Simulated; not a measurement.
# What a change does: single-point calculation on Mo2N

System: Mo2N (I4₁/amd, 6 atoms in the cell).
Method of the first run: DFT, r2SCAN, PAW, plane waves, scalar-relativistic, no spin polarisation.

The structure derives from an entry of the Crystallography Open Database. Text and figures count atoms from 1; the logs count them from 0 in places.

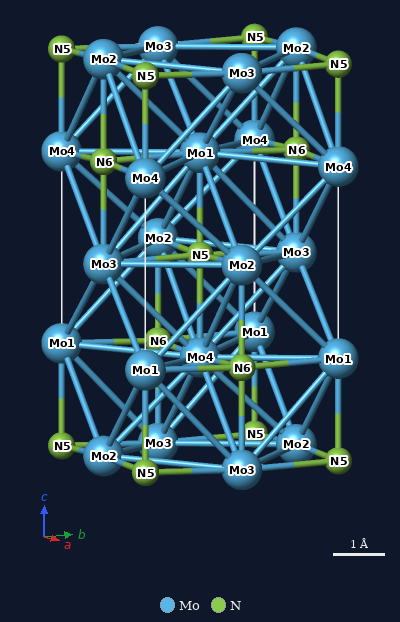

**Figure 1.** The input geometry (ball-and-stick view of the cell 2 times as large as that of the calculation, set on its symmetry axes, seen slightly off an axis; atoms are numbered from 1 in the order of the input). Near neighbours in the crystal (not all of them lie inside the picture): Mo has 12 Mo at 2.81 to 2.99 Å and 3 N at 2.06 to 2.10 Å; N has 6 Mo at 2.06 to 2.10 Å.

### The input, the first run
```yaml
crystal:
  lattice:
    - [-2.1, 2.1, 4.0]
    - [2.1, -2.1, 4.0]
    - [2.1, 2.1, -4.0]
  atoms:
    - { symbol: Mo, position: [0.258, 0.258, 0.0] }
    - { symbol: Mo, position: [0.008, 0.508, 0.5] }
    - { symbol: Mo, position: [0.492, 0.992, 0.5] }
    - { symbol: Mo, position: [0.742, 0.742, 0.0] }
    - { symbol: "N", position: [0.0, 0.0, 0.0] }
    - { symbol: "N", position: [0.75, 0.25, 0.5] }
hamiltonian:
  xc: r2scan
  pseudopotentials: { kind: paw }
basis:
  ecutwfc: 500
kpoints:
  mp_grid: { grid: [5, 5, 6] }
scf:
  occupations: { method: fermi_dirac, width: 0.1 }
  lower_state_search: "off"
output:
  forces: true
  stress: true
  write_density: true
  write_potential: true
  elf: true
  volumetric_format: npy
```

Command:
```bash
dft run input.yaml --threads 2 --pin off --max-ram 5120MiB --backend cpu --events-out ev --progress --plain --runs-dir out
```

Hardware: 2 threads of Arm Neoverse V2, 24 GiB of memory available, shared host.

### Output, shortened to warnings, some set-up lines, iterations and results (the first run)
```
Warning: crystal.symmetry: narrowed to the stabiliser of the k-point mesh — unitary ops 16 → 4; excluded 12 operations that carry a point of the 5×5×6 mesh (shift [0, 0, 0]) off the mesh (the run samples exactly the mesh kpoints.mp_grid names, as under crystal.symmetry.detect: false, and its converged state has the mesh's symmetry, not the crystal's; ε∞, the Born charges and the force constants …
Basis set: ecut = 500 eV, 1783 PW (Γ), exchange–correlation on 160×160×160 points (64 copies of the dense FFT grid, shifted against one another)
Symmetry: 4 space group operations
k-points: 48 of 150
Initial density: superposition of atomic densities (neutral atoms: chi_scale 0, normalization atom), corrected by the library's trained network
[...]
SCF iter   1: F=-20641.888470 eV  HF=-20641.812001 eV  |F-HF|=7.65e-2  |Δ(HF+E_count)|=         —  Δρ=1.11e-2  dr2=5.28e-2  dr2_τ=3.30e-1  ethr=1.77e-3  ⟨swp⟩=5.5  Hψ=7141  …
SCF iter   2: F=-20641.909787 eV  HF=-20641.911440 eV  |F-HF|=1.65e-3  |Δ(HF+E_count)|=   9.94e-2  Δρ=6.72e-3  dr2=1.68e-2  dr2_τ=8.03e-4  ethr=8.01e-5  ⟨swp⟩=2.2  Hψ=3756  …
SCF iter   3: F=-20641.913740 eV  HF=-20641.915104 eV  |F-HF|=1.36e-3  |Δ(HF+E_count)|=   3.66e-3  Δρ=1.60e-3  dr2=2.04e-3  dr2_τ=2.00e-4  ethr=2.54e-5  ⟨swp⟩=2.2  Hψ=3539  …
SCF iter   4: F=-20641.914773 eV  HF=-20641.915024 eV  |F-HF|=2.51e-4  |Δ(HF+E_count)|=   8.02e-5  Δρ=9.65e-4  dr2=5.69e-4  dr2_τ=1.36e-4  ethr=3.09e-6  ⟨swp⟩=2.0  Hψ=2927  …
SCF iter   5: F=-20641.914959 eV  HF=-20641.915015 eV  |F-HF|=5.54e-5  |Δ(HF+E_count)|=   8.90e-6  Δρ=5.05e-4  dr2=1.54e-4  dr2_τ=3.89e-6  ethr=8.62e-7  ⟨swp⟩=2.0  Hψ=2459  …
SCF iter   6: F=-20641.915017 eV  HF=-20641.915021 eV  |F-HF|=4.74e-6  |Δ(HF+E_count)|=   6.63e-6  Δρ=1.59e-4  dr2=1.55e-5  dr2_τ=3.73e-7  ethr=2.34e-7  ⟨swp⟩=2.0  Hψ=2767  …
SCF iter   7: F=-20641.915024 eV  HF=-20641.915024 eV  |F-HF|=2.04e-7  |Δ(HF+E_count)|=   2.22e-6  Δρ=3.32e-5  dr2=6.76e-7  dr2_τ=2.54e-8  ethr=2.35e-8  ⟨swp⟩=2.0  Hψ=2738  …
SCF iter   8: F=-20641.915024 eV  HF=-20641.915024 eV  |F-HF|=1.58e-9  |Δ(HF+E_count)|=   1.00e-7  Δρ=2.46e-6  dr2=2.88e-9  dr2_τ=2.27e-10  ethr=1.52e-10  ⟨swp⟩=7.1  Hψ=12544 …
SCF 1 converged in 8 iterations: F = -20641.915024 eV  dr2 = 2.88e-9
SCF converged after 8 iterations
Free energy (F): -20641.915024 eV
Harris-Foulkes:  -20641.915024 eV  (|F-HF|=1.58e-9)
Internal energy: -20641.784264 eV  (E = F + TS)
E sigma→0 (E₀):  -20641.849644 eV
Entropy (-TS):   -0.130760 eV (-21.793 meV/atom)
Fermi energy:    21.492624 eV
--- Per-component energies (eV) ---
  E_band       = -185.699452
  E_kinetic    = 2035.524053
  E_local      = -3351.821719  (includes V_loc(G=0)·N_el)
  E_nonlocal   = 659.938615
  E_hartree    = 1104.552289
  E_xc         = -836.624322
  E_vxc        = -1198.414930  (∫ρ·V_xc dr)
  E_paw        = -13126.943521  (= ΣΔE_a)
  E_vpaw       = -617.455585  (= ΣTr[D̂ρ^β])
  E_aug_tail   = 0.000062  (compensation charges beyond the density's cutoff)
  E_vtau       = 77.425780  (kinetic-family band-sum trace: ∫τ·v_τ [+ j·A + Jᵃ·Aᵃ] dr)
  E_ewald      = -7125.465775
  E_core_change = -0.943944  (= ΣΔE_core)
  E_smearing   = -0.130760  (= −TS)
  E_closure    = -0.000000  (closes the sum)
  Σ components = -20641.915024   (vs F -20641.915024, Δ=0.00e0)
--- Forces (eV/Å), atoms counted from 1 ---
  atom   1  Mo     0.01356315     0.00563171     0.53614350
  atom   2  Mo     0.00563171     0.01356315     0.53614350
  atom   3  Mo    -0.01356315    -0.00563171    -0.53614350
  atom   4  Mo    -0.00563171    -0.01356315    -0.53614350
  atom   5  N     -0.00895923     0.00895923     0.00000000
  atom   6  N      0.00895923    -0.00895923     0.00000000
  max |Σ_I F_I| component: 0.00e0 eV/Å
--- Stress (GPa, compression-positive) ---
        8.095694       0.096911      -0.088964
        0.096911       8.095694      -0.088964
       -0.088964      -0.088964       7.403453
  P = ⅓ Tr σ = 7.8649 GPa (78.649 kbar)
```

The input of the second run differs as follows (lines with − go, lines with + come):
```diff
+magnetization:
+  spin_polarized: true
```

How does the second run compare with the first run?

The energy is the same within 0.01 meV per atom. With spin allowed, the absolute moment of the cell comes to 0.00 μB. No starting moments were typed, and not all magnetic orders were tried. The SCF takes 12 iterations against 8. On the same kind of shared host the second run took about 2.1 times as long. The two runs start from different initial densities, which also moves the count.

### Output, shortened to warnings, some set-up lines, iterations and results (the second run)
```
Warning: crystal.symmetry: narrowed to the stabiliser of the k-point mesh — unitary ops 16 → 4; excluded 12 operations that carry a point of the 5×5×6 mesh (shift [0, 0, 0]) off the mesh (the run samples exactly the mesh kpoints.mp_grid names, as under crystal.symmetry.detect: false, and its converged state has the mesh's symmetry, not the crystal's; ε∞, the Born charges and the force constants …
Basis set: ecut = 500 eV, 1783 PW (Γ), exchange–correlation on 160×160×160 points (64 copies of the dense FFT grid, shifted against one another)
Symmetry: 4 space group operations
k-points: 48 of 150
Initial density: superposition of atomic densities (chi_scale 0.1, normalization cell, long waves kept (reshape's long-wave potential 0.00 eV rms))
[...]
SCF iter   1: F=-20636.347579 eV  HF=-20644.557166 eV  |F-HF|=8.21e0  |Δ(HF+E_count)|=         —  Δρ=6.01e-2 (↑6.01e-2 ↓6.01e-2)  dr2=1.17e1  dr2_τ=3.05e-1  dr2_m=0.00e0  …
SCF iter   2: F=-20640.087488 eV  HF=-20642.758805 eV  |F-HF|=2.67e0  |Δ(HF+E_count)|=    1.80e0  Δρ=3.77e-2 (↑3.77e-2 ↓3.77e-2)  dr2=4.45e0  dr2_τ=3.54e-2  dr2_m=0.00e0  …
SCF iter   3: F=-20639.267736 eV  HF=-20637.941812 eV  |F-HF|=1.33e0  |Δ(HF+E_count)|=    4.82e0  Δρ=5.21e-2 (↑4.95e-2 ↓5.21e-2)  dr2=1.75e-1  dr2_τ=2.36e-1  dr2_m=1.61e0  …
SCF iter   4: F=-20641.546228 eV  HF=-20641.171497 eV  |F-HF|=3.75e-1  |Δ(HF+E_count)|=         —  Δρ=3.62e-2 (↑3.62e-2 ↓3.03e-2)  dr2=3.66e-1  dr2_τ=1.01e-1  dr2_m=6.35e-1  …
SCF iter   5: F=-20641.751488 eV  HF=-20641.550046 eV  |F-HF|=2.01e-1  |Δ(HF+E_count)|=   3.79e-1  Δρ=2.33e-2 (↑2.33e-2 ↓1.93e-2)  dr2=1.52e-1  dr2_τ=5.11e-3  dr2_m=2.65e-1  …
SCF iter   6: F=-20641.898649 eV  HF=-20641.901749 eV  |F-HF|=3.10e-3  |Δ(HF+E_count)|=   3.52e-1  Δρ=3.78e-3 (↑2.56e-3 ↓3.78e-3)  dr2=1.35e-2  dr2_τ=1.34e-3  dr2_m=4.70e-3  …
SCF iter   7: F=-20641.912112 eV  HF=-20641.909882 eV  |F-HF|=2.23e-3  |Δ(HF+E_count)|=   8.13e-3  Δρ=1.69e-3 (↑1.67e-3 ↓1.69e-3)  dr2=1.18e-3  dr2_τ=9.66e-5  dr2_m=1.45e-3  …
SCF iter   8: F=-20641.914927 eV  HF=-20641.914818 eV  |F-HF|=1.08e-4  |Δ(HF+E_count)|=   4.94e-3  Δρ=3.78e-4 (↑3.78e-4 ↓3.39e-4)  dr2=3.36e-5  dr2_τ=9.38e-6  dr2_m=6.25e-5  …
SCF iter   9: F=-20641.915021 eV  HF=-20641.915022 eV  |F-HF|=1.83e-6  |Δ(HF+E_count)|=         —  Δρ=5.64e-5 (↑5.64e-5 ↓5.64e-5)  dr2=9.80e-6  dr2_τ=2.50e-7  dr2_m=0.00e0  …
SCF iter  10: F=-20641.915023 eV  HF=-20641.915023 eV  |F-HF|=4.81e-9  |Δ(HF+E_count)|=   1.01e-6  Δρ=2.29e-5 (↑2.29e-5 ↓2.29e-5)  dr2=1.47e-6  dr2_τ=2.90e-8  dr2_m=0.00e0  …
SCF iter  11: F=-20641.915024 eV  HF=-20641.915024 eV  |F-HF|=1.76e-7  |Δ(HF+E_count)|=   3.96e-7  Δρ=7.56e-6 (↑7.56e-6 ↓7.56e-6)  dr2=2.29e-7  dr2_τ=9.18e-9  dr2_m=0.00e0  …
SCF iter  12: F=-20641.915024 eV  HF=-20641.915024 eV  |F-HF|=3.53e-9  |Δ(HF+E_count)|=   2.77e-8  Δρ=2.60e-6 (↑2.60e-6 ↓2.60e-6)  dr2=1.26e-8  dr2_τ=1.07e-9  dr2_m=0.00e0  …
SCF 1 converged in 12 iterations: F = -20641.915024 eV  dr2 = 1.26e-8
this state was not tested for a lower state beside it, because too few of the mixer's solves of this state at the end of the SCF gave a reading for the test (the SCF was short, the solves that were read can be of a state that the SCF has left, the mixer's history had been emptied shortly before, …
SCF converged after 12 iterations
Magnetization: 0.0000 μB (33.0000 up, 33.0000 down)
Absolute magnetization: 0.0000 μB (∫|ρ↑−ρ↓|)
Spin contamination: 0.0000 ħ² per cell (⟨S²⟩ above its minimum at these occupations)
Per-site moments (μB) at R_I (Å): [(0.0, 0.8513999999999999), (0.0, 0.8513999999999999), (0.0, 0.8513999999999999), (0.0, 0.8513999999999999), (0.0, 0.8513999999999999), (0.0, 0.8513999999999999)]
Free energy (F): -20641.915024 eV
Harris-Foulkes:  -20641.915024 eV  (|F-HF|=3.53e-9)
Internal energy: -20641.784264 eV  (E = F + TS)
E sigma→0 (E₀):  -20641.849644 eV
Entropy (-TS):   -0.130760 eV (-21.793 meV/atom)
Fermi energy:    21.492618 eV
--- Per-component energies (eV) ---
  E_band       = -185.699440
  E_kinetic    = 2035.524242
  E_local      = -3351.823056  (includes V_loc(G=0)·N_el)
  E_nonlocal   = 659.938839
  E_hartree    = 1104.553389
  E_xc         = -836.624305
  E_vxc        = -1198.414929  (∫ρ·V_xc dr)
  E_paw        = -13126.943715  (= ΣΔE_a)
  E_vpaw       = -617.455763  (= ΣTr[D̂ρ^β])
  E_aug_tail   = 0.000062  (compensation charges beyond the density's cutoff)
  E_vtau       = 77.425795  (kinetic-family band-sum trace: ∫τ·v_τ [+ j·A + Jᵃ·Aᵃ] dr)
  E_ewald      = -7125.465775
  E_core_change = -0.943944  (= ΣΔE_core)
  E_smearing   = -0.130760  (= −TS)
  E_closure    = -0.000000  (closes the sum)
  Σ components = -20641.915024   (vs F -20641.915024, Δ=0.00e0)
--- Forces (eV/Å), atoms counted from 1 ---
  atom   1  Mo     0.01356261     0.00563194     0.53615273
  atom   2  Mo     0.00563194     0.01356261     0.53615273
  atom   3  Mo    -0.01356261    -0.00563194    -0.53615273
  atom   4  Mo    -0.00563194    -0.01356261    -0.53615273
  atom   5  N     -0.00895815     0.00895815     0.00000000
  atom   6  N      0.00895815    -0.00895815     0.00000000
  max |Σ_I F_I| component: 1.73e-18 eV/Å
--- Stress (GPa, compression-positive) ---
        8.095608       0.096907      -0.088959
        0.096907       8.095608      -0.088959
       -0.088959      -0.088959       7.403379
  P = ⅓ Tr σ = 7.8649 GPa (78.649 kbar)
```

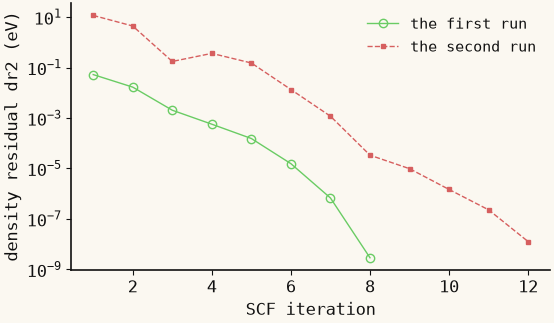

**Figure 2.** Convergence of the two runs: density residual dr2 against the SCF iteration. The first run takes 8 iterations in all, and the second run takes 12.

### The two runs side by side

| quantity | the first run | the second run |
| --- | --- | --- |
| outcome | converged | converged |
| free energy per atom (eV) | −3440.3192 | −3440.3192 |
| energy per atom, smearing taken to zero (eV) | −3440.3083 | −3440.3083 |
| pressure (GPa) | 7.86 | 7.86 |
| largest force (eV/Å) | 0.536 | 0.536 |
| SCF iterations | 8 | 12 |
| irreducible k-points | 48 | 48 |
| plane waves at Γ | 1783 | 1783 |
| net moment of the cell (μB) | – | 0.00 |
| absolute moment of the cell (μB) | – | 0.00 |
| wall time (shared host) | 14 s | 29 s |

For both runs: The cell is under a pressure of 7.9 GPa at this level, so it is not at its volume of zero pressure. For the first run: Warnings: the k-point mesh lowers the symmetry that the run can use. For the second run: Warnings: spin is on but no starting moments are given; no lower state was ruled out; the k-point mesh lowers the symmetry that the run can use.
